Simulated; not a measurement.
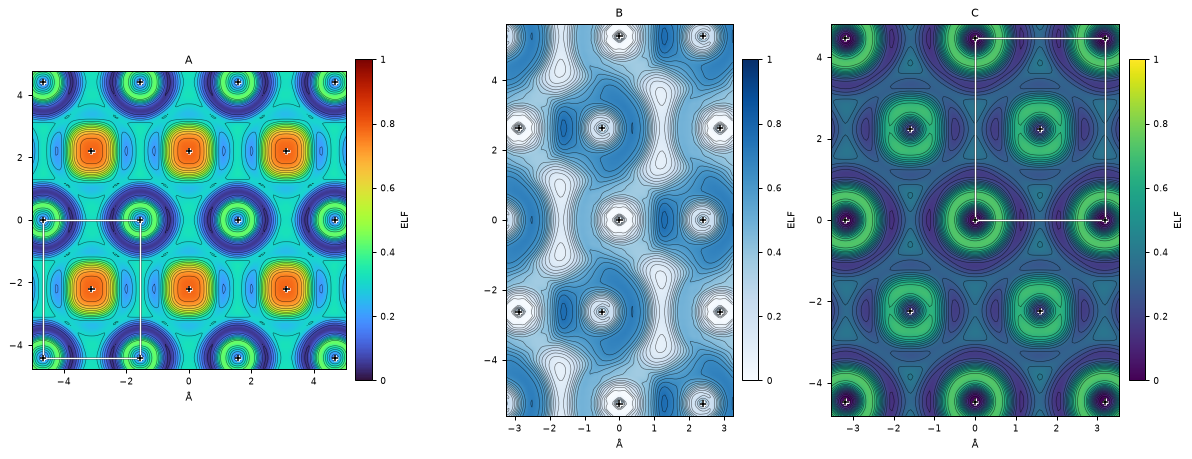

The ELF of 3 systems, each on a plane through atoms (crosses mark nuclei in the plane).

The calculation used an electronic-structure code, DFT, LDA, PAW with the program's default frozen-core files, scalar-relativistic.

System 1: TaRu, the (011̄) plane of the conventional cell. Space group P4/mmm; changed on purpose from its base cell (zz strain of -2 %, PAW files); computed pressure about −12 GPa in this cell; computed without spin polarisation.

System 2: GeAs, the (110) plane of the conventional cell. Space group I4mm; changed on purpose from its base cell (zz strain of -1 %, PAW files); not relaxed (largest force 0.7 eV/Å); computed without spin polarisation.

```
Ge As
1.0
     3.71500    0.00000    0.00000
     0.00000    3.71500    0.00000
     0.00000    0.00000    5.77368
Ge As
2 2
Direct
  0.00000 0.00000 0.00000
  0.50000 0.50000 0.50000
  0.00000 0.00000 0.41400
  0.50000 0.50000 0.91400
```

System 3: MgRh, the (011̄) plane of the conventional cell. Space group Pm-3m; computed pressure about −8 GPa in this cell; computed without spin polarisation.

```yaml
crystal:
  lattice:
    - [3.11973, 0.00000, 0.00000]
    - [0.00000, 3.11973, 0.00000]
    - [0.00000, 0.00000, 3.11973]
  atoms:
    - { symbol: Mg, position: [0.00000, 0.00000, 0.00000] }
    - { symbol: Rh, position: [0.50000, 0.50000, 0.50000] }
```

**Which map belongs to which system?**

Panel A is system 3, MgRh: the plane holds Mg and Rh. Mg–Rh (2.70 Å): the ELF is about 0.30 at the midpoint. Panel B is system 2, GeAs: the plane holds Ge and As. Ge–As (2.39 Å): the ELF peaks at about 0.75 between the atoms. Panel C is system 1, TaRu: the plane holds Ta and Ru. Ta–Ru (2.74 Å): the ELF is about 0.30 at the midpoint; no localised pair shows between them.

Time and hardware: 3 timed runs behind this (inputs of 2 atoms) took 2.3 to 12 s of wall time each, on one thread of Arm Neoverse V2 or Intel Xeon 6975P-C (Granite Rapids). Launch command: `dft run input.yaml --threads 1 --pin off --max-ram 3072MiB --backend cpu --events-out ev --progress --plain --runs-dir out`. The hosts were shared, so the times are rough. The program was a development build.
